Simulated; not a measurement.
# Nb$_{6}$N$_{7}$: geometry relaxation (part 2 of 3)

The same run, continued: Nb$_{6}$N$_{7}$ (slab, 26 atoms in the cell); DFT PBE+D3(BJ), scalar-relativistic, plane waves, PAW, no spin polarisation; cutoff 420 eV, 4×4×1 k-mesh, Gaussian smearing of 0.1 eV. The structure derives from an entry of the Crystallography Open Database. The input holds or restrains some coordinates. It belongs to a series of runs on one base structure; here: 1 N2 a cell, upright, over a bridge Nb-Nb site.

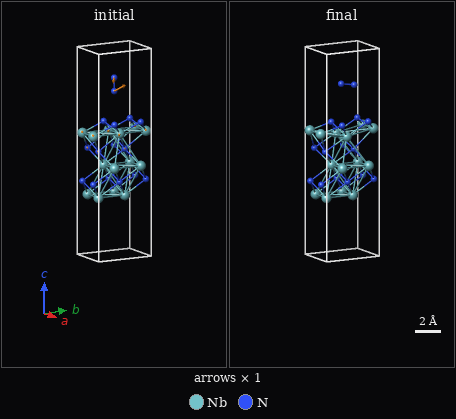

Figure 1. Before (left) and after (right) the restrained relaxation, at one scale (ball-and-stick view of the cell of the calculation, with the vacuum cut short (origin shifted), seen slightly off an axis). The orange arrows give the displacements, at true length. N25 moves most: 1.12 Å. By element the largest moves are N 1.12 Å, Nb 0.25 Å. The lattice vectors keep their values. Distances before and after: Nb11–Nb17 3.211 → 2.993 Å, Nb17–N22 2.007 → 2.172 Å, Nb10–Nb19 3.211 → 3.069 Å, N13–Nb17 2.279 → 2.160 Å. Among the angles that change: Nb11–N16–Nb17 91.9° → 83.5°, Nb11–N16–Nb20 176.8° → 168.8°, Nb10–N16–Nb20 91.9° → 98.5°. After 14 geometry steps the energy has fallen by 17.0 meV per atom. The largest force component left free by the constraints goes from 0.51 to 0.01 eV/Å. (Atoms are counted from 1 in the order of the input.)

```
WARN: The output density's exchange-correlation potential varies sharply where the density is thin. Do not read a vacuum level from v_tot or v_xc, or from such a field of the output density. On a cell that repeats whose density bears no net charge and no dipole along the vacuum's axis use v_es (v_loc + v_h of the components); under efield.dipole_correction with no amplitude use v_es + v_field, which holds any external_charges[].barrier, or the levels of the report's work_function block, which leave it out; under a non-zero efield.amplitude the vacuum is tilted and has no level; on a cell that repeats and bears such a dipole with no correction it is tilted too, and efield.dipole_correction with no amplitude gives each side of its ramp a level where efield: is served; in a cell that repeats whose density bears a net charge (total_charge, or a fill off its count) it is curved and has none; of a slab under crystal.periodic whose density bears no net charge use v_es, which has a level on each side, short of where the two are joined; of another it falls or rises all the way out and has none; of a slab beside external_charges read slab_vacuum_level instead, which it has where they leave it neutral. The grid or the basis barely resolves most such structure, and the values can differ between equally converged runs; as a rule a tighter scf.convergence.dr2_threshold does not remove it. Where the density itself ripples (under the LDA too) a higher basis.ecutwfc lessens it. The files hold the spikes' plane waves up to the density's cutoff. Files: v_tot_of_output_density and the like, and their columns of v_z.tsv (output.write_potential); v_xc_of_output_density and the like, and their columns of v_comp_z.tsv (output.write_potential_components). Measured: with its Gaussian average of σ = 0.25 Å subtracted twice, the exchange-correlation potential is over 0.1 eV at 2762 of the grid points where the equally averaged density (valence and model cores) is under 1e-3 e/Å³, and 1.65 eV at the most among them, at an averaged density of 8.4e-4 e/Å³. The input density's (outcome.potential() and, of a run that writes arrays, v_tot and v_xc) is over 0.1 eV, so measured, at 2768 points of its own thin density, 1.65 eV at the most. See output.write_potential in the manual, Limitations
SCF converged after 5 iterations
Free energy (F): -60025.695554 eV
Harris-Foulkes:  -60025.695554 eV  (|F-HF|=0.00e0)
Internal energy: -60025.624934 eV  (E = F + TS)
E sigma→0 (E₀):  -60025.660244 eV
Entropy (-TS):   -0.070620 eV (-2.716 meV/atom)
Fermi energy:    2.568898 eV
Dipole field:    D = -0.033011 V/Å  (p = -0.154492 e·Å, saw-weighted, corrected)
Work function:   Φ+ = 5.6962 eV   Φ− = 4.8567 eV
Levels:          The Fermi level and band energies are counted from a zero that moves with the ramp; work functions are not
--- Per-component energies (eV) ---
  E_band       = -3941.149167
  E_kinetic    = 6559.675095
  E_local      = -273731.849983  (includes V_loc(G=0)·N_el)
  E_nonlocal   = 2061.806707
  E_hartree    = 133175.060423
  E_xc         = -2946.559231
  E_vxc        = -3623.113311  (∫ρ·V_xc dr)
  E_paw        = -38653.348461  (= ΣΔE_a)
  E_vpaw       = -1545.503438  (= ΣTr[D̂ρ^β])
  E_aug_tail   = 0.001384  (compensation charges beyond the density's cutoff)
  E_efield     = 0.002550  (sawtooth field / dipole correction)
  E_vefield    = -12.275100  (∫n·V_field dr)
  E_ewald      = 113518.319738
  E_disp       = -8.733158  (pairwise vdW)
  E_smearing   = -0.070620  (= −TS)
  E_closure    = -0.000000  (closes the sum)
  Σ components = -60025.695554   (vs F -60025.695554, Δ=0.00e0)
--- Forces (eV/Å), atoms counted from 1 ---
  atom   1  Nb     0.00160276    -0.16223269     0.53005177
  atom   2  Nb     0.00000000    -0.15841267     0.87537172
  atom   3  Nb    -0.00160276    -0.16223269     0.53005177
  atom   4  Nb     0.00000000    -0.16240437     0.87342433
  atom   5  N      0.00000000    -0.12420917    -1.02474346
  atom   6  N     -0.00007108     0.10816022    -1.28035558
  atom   7  N      0.00000000    -0.12713875    -1.02366722
  atom   8  N      0.00007108     0.10816022    -1.28035558
  atom   9  Nb    -0.00000000     0.55363472     0.74610464
  atom  10  Nb    -0.00691481    -0.21601023     0.14889556
  atom  11  Nb    -0.00000000     0.56109835     0.75901039
  atom  12  Nb     0.00691481    -0.21601023     0.14889556
  atom  13  N     -0.00021120    -0.00261018    -0.00275459
  atom  14  N     -0.00000000     0.00167587     0.00632545
  atom  15  N      0.00021120    -0.00261018    -0.00275459
  atom  16  N      0.00000000    -0.00383399     0.00020499
  atom  17  Nb    -0.00845054     0.00295375     0.00665400
  atom  18  Nb    -0.00000000     0.00113131    -0.00540582
  atom  19  Nb     0.00845054     0.00295375     0.00665400
  atom  20  Nb    -0.00000000     0.00649612     0.00150355
  atom  21  N      0.00000000    -0.00019578    -0.00445064
  atom  22  N      0.00060785    -0.00355994     0.00182841
  atom  23  N      0.00000000    -0.00222170    -0.01021247
  atom  24  N     -0.00060785    -0.00355994     0.00182841
  atom  25  N     -0.00000000     0.00991011    -0.00047295
  atom  26  N      0.00000000    -0.00891574    -0.00172300
  max |Σ_I F_I| component: 9.13e-5 eV/Å
--- Band table (eV; the first three rows and the last of 7) ---
  k-point 0: bands = ["-53.8259", "-53.7707", "-53.5373", "-53.5009", "-53.4761", "-53.4566", "-53.3246", "-53.2918", "-52.9544", "-52.8769", "-52.8706", "-52.8652", "-30.4299", "-30.3769", "-30.3411", "-30.2176", "-30.1768", "-30.1012", "-30.0882", "-29.9433", "-29.7948", "-29.7689", "-29.7610", "-29.6786", "-29.6642", "-29.5903", "-29.5689", "-29.5147", "-29.4661", "-29.4609", "-29.4479", "-29.3811", "-29.3746", "-29.3437", "-29.2978", "-29.2933", "-29.2492", "-29.2417", "-29.2335", "-29.1083", "-29.0692", "-29.0582", "-29.0558", "-28.7761", "-28.7728", "-28.7727", "-28.6222", "-28.6144", "-19.8282", "-14.3792", "-13.8052", "-13.7460", "-13.7109", "-13.1933", "-12.8777", "-12.7780", "-12.7057", "-11.6270", "-11.1913", "-11.1513", "-11.1183", "-5.7127", "-5.6302", "-5.5653", "-5.3295", "-5.2032", "-4.1263", "-3.9893", "-3.9832", "-3.9287", "-3.9226", "-3.8801", "-3.8232", "-3.7537", "-3.7410", "-3.6216", "-3.5888", "-3.3736", "-3.2601", "-3.1357", "-3.0520", "-3.0233", "-2.9191", "-2.6868", "-2.6088", "-2.4677", "-2.3832", "-2.3004", "-2.2564", "-2.1385", "-2.0100", "-1.9652", "-1.1574", "-0.8260", "-0.8220", "-0.7323", "-0.5547", "-0.5373", "-0.5281", "-0.4301", "-0.3670", "-0.1395", "0.1077", "0.1652", "1.4233", "1.5021", "1.5521", "1.8400", "2.1565", "2.1702", "2.3123", "2.6367", "2.6410", "2.6899", "2.9398", "2.9735", "3.2537", "3.8298", "3.8546", "3.9009", "3.9642", "4.0663", "4.1396", "4.2466", "4.2531", "4.3019", "4.3385", "4.3974", "4.4731", "4.5495", "4.7295", "4.7382", "4.8783", "4.9995", "5.0057", "5.0514", "5.1079", "5.1881", "5.2240"]
  k-point 1: bands = ["-53.8223", "-53.7707", "-53.5327", "-53.5054", "-53.4762", "-53.4566", "-53.3287", "-53.2918", "-52.9425", "-52.8826", "-52.8769", "-52.8652", "-30.3839", "-30.2767", "-30.2666", "-30.1746", "-30.1479", "-30.0460", "-30.0021", "-29.9454", "-29.8514", "-29.8304", "-29.7553", "-29.6868", "-29.6702", "-29.6349", "-29.5820", "-29.5758", "-29.5072", "-29.5044", "-29.4623", "-29.4217", "-29.3944", "-29.3366", "-29.3309", "-29.2475", "-29.2447", "-29.1986", "-29.1915", "-29.1004", "-29.0689", "-29.0579", "-29.0568", "-28.8311", "-28.8301", "-28.7514", "-28.7251", "-28.6363", "-19.8282", "-14.1530", "-13.6673", "-13.6538", "-13.5746", "-13.1678", "-12.9446", "-12.9226", "-12.7820", "-11.6741", "-11.2893", "-11.2499", "-11.2057", "-5.3651", "-5.2808", "-5.2313", "-5.2047", "-5.1430", "-4.3210", "-4.2471", "-4.0858", "-4.0221", "-3.8215", "-3.8038", "-3.7727", "-3.5441", "-3.5397", "-3.4663", "-3.3749", "-3.3532", "-3.2638", "-3.1868", "-3.1318", "-3.0723", "-2.9585", "-2.8724", "-2.8488", "-2.6858", "-2.6461", "-2.3058", "-2.2986", "-2.1707", "-2.1256", "-1.9360", "-1.6492", "-1.1712", "-0.9540", "-0.5599", "-0.4880", "-0.4348", "-0.3436", "-0.2970", "-0.2452", "0.0965", "0.2599", "0.4321", "0.9804", "1.4388", "1.8457", "2.0937", "2.1771", "2.2321", "2.2692", "2.3239", "2.3502", "2.5035", "2.9978", "3.1973", "3.2369", "3.4188", "3.4970", "3.6708", "3.7040", "3.7899", "3.8881", "3.9749", "4.0104", "4.3185", "4.3518", "4.3523", "4.4818", "4.4879", "4.6229", "4.6397", "4.6736", "4.7233", "4.8529", "4.8685", "5.0805", "5.1855", "5.2102"]
  k-point 2: bands = ["-53.8187", "-53.7707", "-53.5273", "-53.5105", "-53.4762", "-53.4566", "-53.3330", "-53.2918", "-52.9188", "-52.9066", "-52.8769", "-52.8652", "-30.3301", "-30.1473", "-30.1333", "-30.0904", "-30.0890", "-30.0213", "-29.9712", "-29.9494", "-29.9053", "-29.8648", "-29.7661", "-29.7401", "-29.7271", "-29.6813", "-29.6393", "-29.5776", "-29.5535", "-29.5266", "-29.4946", "-29.4766", "-29.4697", "-29.3287", "-29.3267", "-29.2569", "-29.1822", "-29.1287", "-29.0989", "-29.0698", "-29.0681", "-29.0588", "-28.9689", "-28.9552", "-28.9098", "-28.9036", "-28.7129", "-28.6755", "-19.8282", "-13.7681", "-13.6117", "-13.4658", "-13.3790", "-13.1971", "-13.1196", "-13.0764", "-12.9210", "-11.7306", "-11.4168", "-11.3044", "-11.2893", "-5.2183", "-4.9307", "-4.8980", "-4.8096", "-4.6328", "-4.2803", "-4.2510", "-4.1761", "-4.1090", "-3.8376", "-3.7800", "-3.7481", "-3.6943", "-3.5785", "-3.5279", "-3.4968", "-3.3615", "-3.3406", "-3.3185", "-3.2610", "-3.2442", "-2.9981", "-2.9624", "-2.8198", "-2.7679", "-2.6712", "-2.6351", "-2.3192", "-2.1956", "-2.0864", "-1.9097", "-1.7211", "-1.4486", "-1.1174", "-0.5461", "-0.5303", "-0.4501", "-0.2061", "-0.0982", "0.1567", "0.3129", "0.5180", "0.9335", "0.9864", "1.3412", "1.4544", "1.4865", "1.5375", "2.0588", "2.3753", "2.4142", "2.5625", "2.6367", "2.9518", "3.0397", "3.0895", "3.1554", "3.2694", "3.4718", "3.4963", "3.5820", "3.7262", "3.9103", "3.9363", "4.0498", "4.0595", "4.3089", "4.3445", "4.4091", "4.5069", "4.5811", "4.6908", "4.8307", "4.9226", "4.9451", "4.9810", "5.1626", "5.1775"]
  k-point 6: bands = ["-53.7984", "-53.7948", "-53.5071", "-53.5018", "-53.4843", "-53.4783", "-53.3124", "-53.3079", "-52.9218", "-52.8979", "-52.8859", "-52.8618", "-30.2331", "-30.1770", "-30.1417", "-30.0825", "-30.0654", "-30.0626", "-29.9808", "-29.9281", "-29.8884", "-29.8176", "-29.8014", "-29.7804", "-29.7383", "-29.6791", "-29.6408", "-29.6169", "-29.6014", "-29.5620", "-29.4929", "-29.4234", "-29.4092", "-29.3459", "-29.3043", "-29.3011", "-29.1740", "-29.1042", "-29.0891", "-29.0871", "-29.0718", "-29.0576", "-29.0568", "-28.9795", "-28.8733", "-28.7796", "-28.7645", "-28.6959", "-19.8282", "-13.7843", "-13.5300", "-13.4793", "-13.3950", "-13.2318", "-13.2088", "-12.9984", "-12.9132", "-11.6084", "-11.5053", "-11.3566", "-11.2069", "-5.2098", "-4.9047", "-4.7740", "-4.7146", "-4.6690", "-4.3236", "-4.2617", "-4.2308", "-4.1455", "-3.8762", "-3.8390", "-3.7842", "-3.7682", "-3.5749", "-3.4357", "-3.3680", "-3.3309", "-3.3176", "-3.2711", "-3.2031", "-3.1314", "-2.9980", "-2.9566", "-2.8991", "-2.7854", "-2.6356", "-2.6254", "-2.3357", "-2.2469", "-2.1536", "-2.0994", "-1.8787", "-1.0455", "-1.0067", "-0.8002", "-0.6995", "-0.3450", "-0.3228", "-0.2546", "-0.0722", "0.2989", "0.5988", "0.7271", "1.0216", "1.1464", "1.4921", "1.5194", "1.9943", "2.0731", "2.2869", "2.4790", "2.5604", "2.6634", "2.7236", "2.8357", "2.8552", "3.3338", "3.5114", "3.5720", "3.6506", "3.7159", "3.8291", "3.8622", "3.9542", "3.9729", "4.0806", "4.2366", "4.3047", "4.3710", "4.3820", "4.6295", "4.6462", "4.7492", "4.7990", "4.8833", "4.9521", "5.0935", "5.0953"]
--- Relaxed structure (15 steps of the walk, 15 accepted, 0 SCFs on fresh bases) ---
  F+E_penalty+E_count = -60025.69555399 eV   max|allowed force component| = 1.021e-2 eV/Å
  atoms:
    - { symbol: Nb, position: [0.16666666665, 0.33333333330000003, 0.3146010402] }
    - { symbol: Nb, position: [0.16666666665000002, 0.8333333333, 0.3146010402] }
    - { symbol: Nb, position: [0.6666666666500001, 0.33333333330000003, 0.3146010402] }
    - { symbol: Nb, position: [0.6666666666500001, 0.8333333333000001, 0.3146010402] }
    - { symbol: N, position: [0.33333333335000004, 0.1666666667, 0.3643790435] }
    - { symbol: N, position: [0.3333333333499999, 0.6666666667000001, 0.3643790435] }
    - { symbol: N, position: [0.8333333333499999, 0.16666666670000002, 0.3643790435] }
    - { symbol: N, position: [0.8333333333499999, 0.6666666667000001, 0.3643790435] }
    - { symbol: Nb, position: [0.5, 0.5000000000000001, 0.41415704680000004] }
    - { symbol: Nb, position: [0.5, 0.0, 0.41415704680000004] }
    - { symbol: Nb, position: [0.0, 0.5000000000000001, 0.41415704680000004] }
    - { symbol: Nb, position: [-5.337610695437529e-18, 0.0, 0.41415704680000004] }
    - { symbol: N, position: [0.6566659272380796, 0.3133926661126595, 0.46348120581775953] }
    - { symbol: N, position: [0.6759206225761272, 0.8518412451522546, 0.46335604366084354] }
    - { symbol: N, position: [0.15672673887457986, 0.3133926661126593, 0.46348120581775953] }
    - { symbol: N, position: [0.17601393039173707, 0.8520278607834744, 0.46339753990478383] }
    - { symbol: Nb, position: [0.8255368579626865, 0.650892974105229, 0.5096942220787685] }
    - { symbol: Nb, position: [0.827966114168836, 0.15593222833767229, 0.526997976367986] }
    - { symbol: Nb, position: [0.3253561161425424, 0.650892974105229, 0.5096942220787685] }
    - { symbol: Nb, position: [0.32824082071473076, 0.15648164142946147, 0.5270705274394156] }
    - { symbol: N, position: [-0.002848225103950497, 0.4943035497920992, 0.5520721431322159] }
    - { symbol: N, position: [-0.005062206349279648, -0.010059488353206537, 0.5562972135346105] }
    - { symbol: N, position: [0.4973223279483336, 0.4946446558966672, 0.5522387950407078] }
    - { symbol: N, position: [0.4950027179960733, -0.010059488353206537, 0.5562972135346105] }
    - { symbol: N, position: [0.1770469674040957, 0.8540939348081916, 0.6686795929359114] }
    - { symbol: N, position: [0.0749711543912362, 0.6499423087824725, 0.6730989172108108] }
```

## Trajectory as extended XYZ (Å, eV, eV/Å), 8 of the 15 frames kept, from step=1 to step=15
```
26
Lattice="6.2012 0.0000 0.0000 -3.1006 5.3704 0.0000 0.0000 0.0000 25.4290" Properties=species:S:1:pos:R:3:forces:R:3 step=1 energy=-60025.25316
Nb    0.0000    1.7901    8.0000    0.0004   0.0096   0.8503
Nb   -1.5503    4.4753    8.0000    0.0000   0.0117   0.8523
Nb    3.1006    1.7901    8.0000   -0.0004   0.0096   0.8503
Nb    1.5503    4.4753    8.0000    0.0000   0.0081   0.8573
N     1.5503    0.8951    9.2658    0.0000  -0.0022  -1.1503
N     0.0000    3.5802    9.2658   -0.0043  -0.0049  -1.1536
N     4.6509    0.8951    9.2658    0.0000  -0.0009  -1.1546
N     3.1006    3.5802    9.2658    0.0043  -0.0049  -1.1536
Nb    1.5503    2.6852   10.5316    0.0000  -0.0015   0.2927
Nb    3.1006    0.0000   10.5316   -0.0098  -0.0101   0.3157
Nb   -1.5503    2.6852   10.5316    0.0000  -0.0087   0.2952
Nb    0.0000    0.0000   10.5316    0.0098  -0.0101   0.3157
N     3.1006    1.7901   11.7869    0.0048  -0.0144  -0.0036
N     1.5503    4.4753   11.7869    0.0000   0.0203  -0.0085
N     0.0000    1.7901   11.7869   -0.0048  -0.0144  -0.0036
N    -1.5503    4.4753   11.7869    0.0000   0.0013   0.0069
Nb    3.1006    3.5802   13.1976    0.0289  -0.0307  -0.0968
Nb    4.6509    0.8951   13.1976    0.0000   0.0704  -0.0038
Nb    0.0000    3.5802   13.1976   -0.0289  -0.0307  -0.0968
Nb    1.5503    0.8951   13.1976    0.0000   0.0155  -0.0260
N    -1.5503    2.6852   14.1056    0.0000  -0.1941  -0.5070
N     0.0000    0.0000   14.1056    0.0026  -0.0194   0.0435
N     1.5503    2.6852   14.1056    0.0000  -0.0067   0.0580
N     3.1006    0.0000   14.1056   -0.0026  -0.0194   0.0435
N    -1.5503    3.5802   16.5156    0.0000   0.2923   0.1645
N    -1.5503    3.5802   17.6156    0.0000  -0.0651   0.4109
```

The PBE+D3(BJ) relaxation behind this (26 atoms in its input) took 1.9 min (wall time) on 4 threads of AMD EPYC 9R45 (Zen 5), with a peak memory of 2.7 GiB. Command: `dft run input.yaml --threads 4 --pin off --max-ram 12288MiB --backend cpu --events-out ev --progress --plain --runs-dir out`. The host was shared, so the time is rough. The program was a development build.
